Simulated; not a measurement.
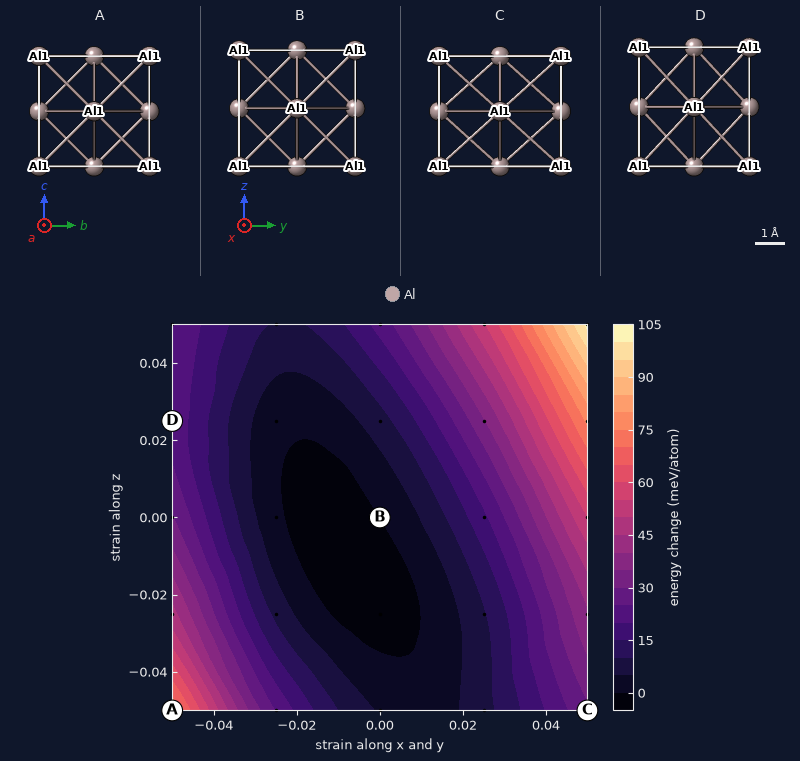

A crystal of Al (Fm-3m): the cell is strained equally along x and y and separately along z, with the atoms kept at their fractional coordinates. x, y and z are the Cartesian axes of the input. The map is interpolated between the computed points (dots). The lettered frames are marked on it. A ball-and-stick model of the conventional cell (4 times the calculation's cell), seen along the a axis. Lengths and directions refer to the drawn axes.

These are results of DFT PBEsol, scalar-relativistic, plane waves, PAW, not measurements. (plane-wave cutoff 420 eV; k-point mesh 20 × 20 × 20; occupations gaussian; smearing width 0.15 eV; no spin polarisation). Energies (free energies at the smearing named) are counted from the cell as listed in its source, which wasn't relaxed.

Question: What does the map show?

Answer: In pairs of (strain along x and y; strain along z): the lowest computed point lies at (0.000, −0.025) (−2.1 meV/atom), the highest at (0.050, 0.050) (101.2 meV/atom). The valley is tilted: raising the in-plane strain is made harder by raising the strain along z (cross term 0.63 of the geometric mean of the two curvatures). Over the ranges scanned the energy rises more along the first axis, the in-plane strain. The pressure runs from −9.4 GPa at (0.050, 0.050) to 14.1 GPa at (−0.050, −0.050). The frames lie at A (−0.050, −0.050): 74.0 meV/atom, B (0.000, 0.000): 0.0 meV/atom, C (0.050, −0.050): 28.9 meV/atom, D (−0.050, 0.025): 23.6 meV/atom.

Timing: 25 of the runs behind this (PBEsol single point) took 1.3 to 5.2 s of wall time each (median 3.2 s), on one thread of Arm Neoverse N1 or Arm Neoverse V2. Launch command: `dft run input.yaml --threads 1 --pin off --max-ram 2560MiB --backend cpu --events-out ev --progress --plain --runs-dir out`. The hosts were shared with other jobs. The program was a development build.
